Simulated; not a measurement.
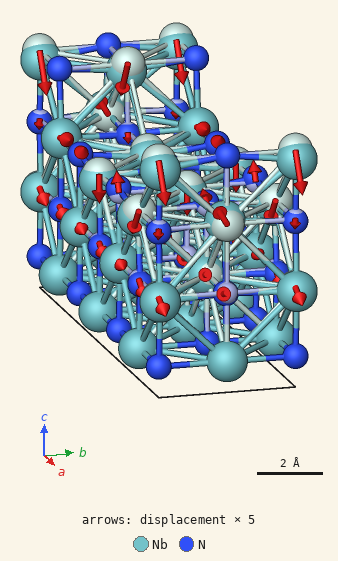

A constrained relaxation of a slab of composition NbN (cut from the Fm-3m phase). The starting structure is drawn faded, the final one solid; red arrows show the displacements, 5 times their true length.

The picture is a ball-and-stick view of the cell of the calculation, outlined in the plane, without the vacuum, seen slightly off an axis.

Case: stripe over 1 of 3 cells, two steps. 12 atoms are held fixed.

Method: DFT PBE, scalar-relativistic, plane waves, PAW. (plane-wave cutoff 420 eV; k-point mesh 3 × 8 × 1; occupations gaussian; smearing width 0.1 eV; no spin polarisation; dipole correction; atoms relaxed in a fixed cell; force threshold 0.02 eV/Å; at most 45 steps)

Q: Atoms of which element are displaced furthest, and by how much?

A: Niobium: up to 0.30 Å, against 0.18 Å for nitrogen.

Q: What happened in the run?

A: The largest moves, 0.30 Å, are those of Nb atoms. By element the largest moves are Nb 0.30 Å, N 0.18 Å. The cell stays as it was. Some distances before and after: Nb–Nb 3.127 → 3.481 Å, Nb–Nb 3.127 → 2.830 Å, N–Nb 2.211 → 2.465 Å, Nb–Nb 3.127 → 2.909 Å. Bond angles that change, for instance: Nb–N–Nb 180.0° → 163.3°, Nb–N–Nb 180.0° → 163.8°, Nb–N–Nb 180.0° → 164.8°. The energy falls by 2.727 eV per cell of the calculation in 8 accepted moves (9 points after the start). The largest force component left free by the constraints goes from 2.9 to 0.0092 eV/Å. The line search rejected the trial step at point 4 of the run, counted from 0.

A run of the PBE relaxation behind this (40 atoms in its input) needed 7.7 min (wall time) on 4 threads of Intel Xeon 6975P-C (Granite Rapids), with a peak memory of 5 GiB. Launch command: `dft run input.yaml --threads 4 --pin off --max-ram 11264MiB --backend cpu --events-out ev --progress --plain --runs-dir out`. The host was shared, and the program was a development build.
